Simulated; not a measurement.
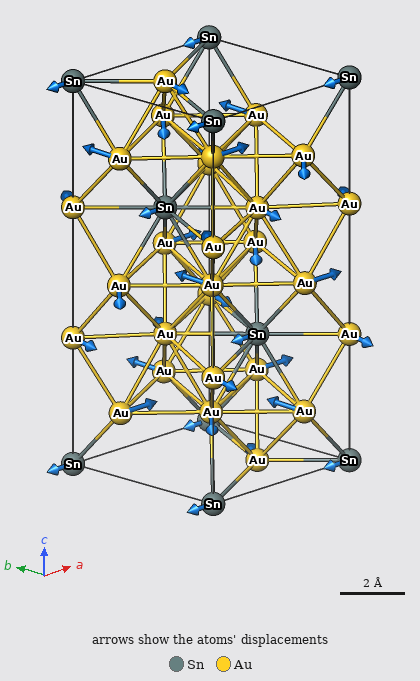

One vibrational mode of crystalline SnAu5 at the zone centre. The blue arrows are the displacements of the atoms (eigenvector over the root of the mass), of arbitrary overall length and sign. A ball-and-stick model of the conventional cell (3 times the calculation's cell), seen from a free direction. Lengths and directions refer to the drawn axes.

Computed with DFT LDA, scalar-relativistic, plane waves, PAW. (plane-wave cutoff 420 eV; k-point mesh 12 × 12 × 12; occupations fermi dirac; smearing width 0.15 eV; no spin polarisation)

The frequencies depend somewhat on the k-mesh and the smearing.

### Describe the mode and give its frequency.

This is the E mode (doubly degenerate; one member of the set is drawn) at 91 cm⁻¹, optical level 5 of 10, counted from below, infrared- and Raman-active by symmetry. The kinetic energy is shared as Au 94 %, Sn 6 %. In this calculation the crystal has no gap, so free carriers would screen its infrared response.

Cost: the LDA phonon run behind this took 23 min on 4 threads of Intel Xeon 6975P-C (Granite Rapids), with a peak memory of 11 GiB. Launch command: `dft run input.yaml --threads 4 --pin off --max-ram 12288MiB --backend cpu --events-out ev --progress --plain --runs-dir out`. The host was shared, and the program was a development build.
